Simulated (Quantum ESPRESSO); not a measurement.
# Electronic-structure run of Fe (part 2 of 2)

Fe (2 atoms in the cell); Kohn-Sham DFT of a periodic cell, PBEsol, PseudoDojo 0.4.1 SR PBEsol standard, spin-polarised (Quantum ESPRESSO 7.5); cutoff 1224.51 eV, 12×12×7 k-mesh, fermi-dirac of 0.05 eV, collinear spins. The structure derives from a Materials Project entry.

Geometry of the input (Å; fractional positions):
```
2.4342  0.0000  0.0000
-1.2171  2.1080  0.0000
0.0000  0.0000  3.8419
Fe 0.6667  0.3333  0.7500
Fe 0.3333  0.6667  0.2500
```

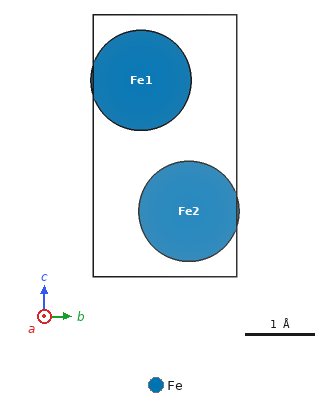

*The input geometry (spheres-only view of the cell of the calculation, along the a axis; atoms are numbered from 1 in the order of the input).*

What the program printed, continued:
```
     total energy              =    -500.81903890 Ry
     estimated scf accuracy    <       0.01846378 Ry

     total magnetization       =     3.79 Bohr mag/cell
     absolute magnetization    =     3.85 Bohr mag/cell

     iteration #  4     ecut=    90.00 Ry     beta= 0.30
     Davidson diagonalization with overlap
     ethr =  5.77E-05,  avg # of iterations =  1.1

     total energy              =    -500.82981030 Ry
     estimated scf accuracy    <       0.00900874 Ry

     total magnetization       =     2.95 Bohr mag/cell
     absolute magnetization    =     3.09 Bohr mag/cell

     iteration #  5     ecut=    90.00 Ry     beta= 0.30
     Davidson diagonalization with overlap
     ethr =  2.82E-05,  avg # of iterations =  1.3

     total energy              =    -500.54615865 Ry
     estimated scf accuracy    <       0.00979817 Ry

     total magnetization       =     2.50 Bohr mag/cell
     absolute magnetization    =     2.66 Bohr mag/cell

     iteration #  6     ecut=    90.00 Ry     beta= 0.30
     Davidson diagonalization with overlap
     ethr =  2.82E-05,  avg # of iterations =  2.3

     total energy              =    -500.66821912 Ry
     estimated scf accuracy    <       0.09190781 Ry

     total magnetization       =     5.47 Bohr mag/cell
     absolute magnetization    =     5.62 Bohr mag/cell

     iteration #  7     ecut=    90.00 Ry     beta= 0.30
     Davidson diagonalization with overlap
     ethr =  2.82E-05,  avg # of iterations =  2.3

     total energy              =    -500.85355967 Ry
     estimated scf accuracy    <       0.00711004 Ry

     total magnetization       =     1.52 Bohr mag/cell
     absolute magnetization    =     1.67 Bohr mag/cell

     iteration #  8     ecut=    90.00 Ry     beta= 0.30
     Davidson diagonalization with overlap
     ethr =  2.22E-05,  avg # of iterations =  1.1

     total energy              =    -500.85559129 Ry
     estimated scf accuracy    <       0.00554123 Ry

     total magnetization       =     1.27 Bohr mag/cell
     absolute magnetization    =     1.41 Bohr mag/cell

     iteration #  9     ecut=    90.00 Ry     beta= 0.30
     Davidson diagonalization with overlap
     ethr =  1.73E-05,  avg # of iterations =  1.0

     total energy              =    -500.85462359 Ry
     estimated scf accuracy    <       0.00517548 Ry

     total magnetization       =     1.20 Bohr mag/cell
     absolute magnetization    =     1.34 Bohr mag/cell

     iteration # 10     ecut=    90.00 Ry     beta= 0.30
     Davidson diagonalization with overlap
     ethr =  1.62E-05,  avg # of iterations =  1.6

     total energy              =    -500.86581586 Ry
     estimated scf accuracy    <       0.00099801 Ry

     total magnetization       =     0.40 Bohr mag/cell
     absolute magnetization    =     0.49 Bohr mag/cell

     iteration # 11     ecut=    90.00 Ry     beta= 0.30
     Davidson diagonalization with overlap
     ethr =  3.12E-06,  avg # of iterations =  1.8

     total energy              =    -500.86624527 Ry
     estimated scf accuracy    <       0.00071288 Ry

     total magnetization       =     0.19 Bohr mag/cell
     absolute magnetization    =     0.26 Bohr mag/cell

     iteration # 12     ecut=    90.00 Ry     beta= 0.30
     Davidson diagonalization with overlap
     ethr =  2.23E-06,  avg # of iterations =  1.7

     total energy              =    -500.86188482 Ry
     estimated scf accuracy    <       0.00081816 Ry

     total magnetization       =    -0.03 Bohr mag/cell
     absolute magnetization    =     0.05 Bohr mag/cell

     iteration # 13     ecut=    90.00 Ry     beta= 0.30
     Davidson diagonalization with overlap
     ethr =  2.23E-06,  avg # of iterations =  2.0

     total energy              =    -500.86323147 Ry
     estimated scf accuracy    <       0.00159590 Ry

     total magnetization       =    -0.43 Bohr mag/cell
     absolute magnetization    =     0.47 Bohr mag/cell

     iteration # 14     ecut=    90.00 Ry     beta= 0.30
     Davidson diagonalization with overlap
     ethr =  2.23E-06,  avg # of iterations =  2.0

     total energy              =    -500.86401725 Ry
     estimated scf accuracy    <       0.00020296 Ry

     total magnetization       =     0.02 Bohr mag/cell
     absolute magnetization    =     0.03 Bohr mag/cell

     iteration # 15     ecut=    90.00 Ry     beta= 0.30
     Davidson diagonalization with overlap
     ethr =  6.34E-07,  avg # of iterations =  2.0

     total energy              =    -500.86664497 Ry
     estimated scf accuracy    <       0.00106690 Ry

     total magnetization       =    -0.32 Bohr mag/cell
     absolute magnetization    =     0.35 Bohr mag/cell

     iteration # 16     ecut=    90.00 Ry     beta= 0.30
     Davidson diagonalization with overlap
     ethr =  6.34E-07,  avg # of iterations =  1.0

     total energy              =    -500.86666234 Ry
     estimated scf accuracy    <       0.00081494 Ry

     total magnetization       =    -0.26 Bohr mag/cell
     absolute magnetization    =     0.29 Bohr mag/cell

     iteration # 17     ecut=    90.00 Ry     beta= 0.30
     Davidson diagonalization with overlap
     ethr =  6.34E-07,  avg # of iterations =  1.0

     total energy              =    -500.86686841 Ry
     estimated scf accuracy    <       0.00085040 Ry

     total magnetization       =    -0.27 Bohr mag/cell
     absolute magnetization    =     0.30 Bohr mag/cell

     iteration # 18     ecut=    90.00 Ry     beta= 0.30
     Davidson diagonalization with overlap
     ethr =  6.34E-07,  avg # of iterations =  1.0

     total energy              =    -500.86115508 Ry
     estimated scf accuracy    <       0.00062689 Ry

     total magnetization       =    -0.22 Bohr mag/cell
     absolute magnetization    =     0.25 Bohr mag/cell

     iteration # 19     ecut=    90.00 Ry     beta= 0.30
     Davidson diagonalization with overlap
     ethr =  6.34E-07,  avg # of iterations =  2.3

     total energy              =    -500.86662148 Ry
     estimated scf accuracy    <       0.00051395 Ry

     total magnetization       =     0.29 Bohr mag/cell
     absolute magnetization    =     0.33 Bohr mag/cell

     iteration # 20     ecut=    90.00 Ry     beta= 0.30
     Davidson diagonalization with overlap
     ethr =  6.34E-07,  avg # of iterations =  1.0

     total energy              =    -500.86687335 Ry
     estimated scf accuracy    <       0.00040063 Ry

     total magnetization       =     0.26 Bohr mag/cell
     absolute magnetization    =     0.29 Bohr mag/cell

     iteration # 21     ecut=    90.00 Ry     beta= 0.30
     Davidson diagonalization with overlap
     ethr =  6.34E-07,  avg # of iterations =  1.6

     total energy              =    -500.86669783 Ry
     estimated scf accuracy    <       0.00013066 Ry

     total magnetization       =     0.16 Bohr mag/cell
     absolute magnetization    =     0.18 Bohr mag/cell

     iteration # 22     ecut=    90.00 Ry     beta= 0.30
     Davidson diagonalization with overlap
     ethr =  4.08E-07,  avg # of iterations =  2.0

     total energy              =    -500.86733530 Ry
     estimated scf accuracy    <       0.00000983 Ry

     total magnetization       =    -0.02 Bohr mag/cell
     absolute magnetization    =     0.02 Bohr mag/cell

     iteration # 23     ecut=    90.00 Ry     beta= 0.30
     Davidson diagonalization with overlap
     ethr =  3.07E-08,  avg # of iterations =  1.5

     total energy              =    -500.86734382 Ry
     estimated scf accuracy    <       0.00000347 Ry

     total magnetization       =    -0.00 Bohr mag/cell
     absolute magnetization    =     0.00 Bohr mag/cell

     iteration # 24     ecut=    90.00 Ry     beta= 0.30
     Davidson diagonalization with overlap
     ethr =  1.08E-08,  avg # of iterations =  1.0

     total energy              =    -500.86734402 Ry
     estimated scf accuracy    <       0.00000004 Ry

     total magnetization       =    -0.00 Bohr mag/cell
     absolute magnetization    =     0.00 Bohr mag/cell

     iteration # 25     ecut=    90.00 Ry     beta= 0.30
     Davidson diagonalization with overlap
     ethr =  1.31E-10,  avg # of iterations =  2.0

     total energy              =    -500.86734423 Ry
     estimated scf accuracy    <       0.00000001 Ry

     total magnetization       =     0.00 Bohr mag/cell
     absolute magnetization    =     0.00 Bohr mag/cell

     iteration # 26     ecut=    90.00 Ry     beta= 0.30
     Davidson diagonalization with overlap
     ethr =  4.25E-11,  avg # of iterations =  1.0

     total energy              =    -500.86734421 Ry
     estimated scf accuracy    <          2.8E-09 Ry

     total magnetization       =     0.00 Bohr mag/cell
     absolute magnetization    =     0.00 Bohr mag/cell

     iteration # 27     ecut=    90.00 Ry     beta= 0.30
     Davidson diagonalization with overlap
     ethr =  8.88E-12,  avg # of iterations =  2.0

     total energy              =    -500.86734423 Ry
     estimated scf accuracy    <          1.8E-09 Ry

     total magnetization       =    -0.00 Bohr mag/cell
     absolute magnetization    =     0.00 Bohr mag/cell

     iteration # 28     ecut=    90.00 Ry     beta= 0.30
     Davidson diagonalization with overlap
     ethr =  5.72E-12,  avg # of iterations =  1.8

     total energy              =    -500.86734423 Ry
     estimated scf accuracy    <          4.1E-10 Ry

     total magnetization       =    -0.00 Bohr mag/cell
     absolute magnetization    =     0.00 Bohr mag/cell

     iteration # 29     ecut=    90.00 Ry     beta= 0.30
     Davidson diagonalization with overlap
     ethr =  1.27E-12,  avg # of iterations =  2.0

     Magnetic moment per site  (integrated on atomic sphere of radius R)
     atom   1 (R=0.403)  charge= 14.3739  magn=  0.0000
     atom   2 (R=0.403)  charge= 14.3739  magn=  0.0000

     End of self-consistent calculation

     Number of k-points >= 100: set verbosity='high' to print the bands.

     the Fermi energy is    21.8489 ev

!    total energy              =    -500.86734423 Ry
     estimated scf accuracy    <          6.0E-12 Ry
     smearing contrib. (-TS)   =      -0.00143245 Ry
     internal energy E=F+TS    =    -500.86591178 Ry

     The total energy is F=E-TS. E is the sum of the following terms:
     one-electron contribution =    -177.85520925 Ry
     hartree contribution      =     112.25982911 Ry
     xc contribution           =     -70.37404363 Ry
     ewald contribution        =    -364.89648802 Ry

     total magnetization       =     0.00 Bohr mag/cell
     absolute magnetization    =     0.00 Bohr mag/cell

     convergence has been achieved in  29 iterations

     Forces acting on atoms (cartesian axes, Ry/au):

     atom    1 type  1   force =     0.00000000   -0.00000000    0.00000000
     atom    2 type  1   force =     0.00000000    0.00000000    0.00000000

     Total force =     0.000000     Total SCF correction =     0.000000

     Computing stress (Cartesian axis) and pressure

          total   stress  (Ry/bohr**3)                   (kbar)     P=      -20.71
  -0.00017606  -0.00000000   0.00000000          -25.90       -0.00        0.00
  -0.00000000  -0.00017606   0.00000000           -0.00      -25.90        0.00
   0.00000000   0.00000000  -0.00007018            0.00        0.00      -10.32

=------------------------------------------------------------------------------=
   JOB DONE.
=------------------------------------------------------------------------------=
```

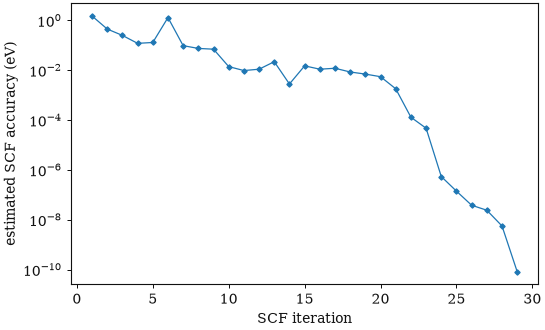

*Convergence of the self-consistent field: estimated SCF accuracy against the iteration.*

The field takes 29 iterations in all.

Summary:

- outcome: converged
- space group (tolerance 0.01 Å): P6₃/mmc (194)
- electrons treated: 32
- free energy: −6814.6474 eV
- Fermi energy: 21.849 eV
- gap on the k-point mesh: none (metallic)
- net moment of the cell: 0.00 μB
- integrated absolute moment: 0.00 μB
- pressure: −2.07 GPa
- largest force (length of the vector): under 0.001 eV/Å
- wall time: 6 min
- peak memory: 0.17 GiB

Hardware used: one thread of Intel Xeon at 2.7 GHz. The host was shared with other jobs.
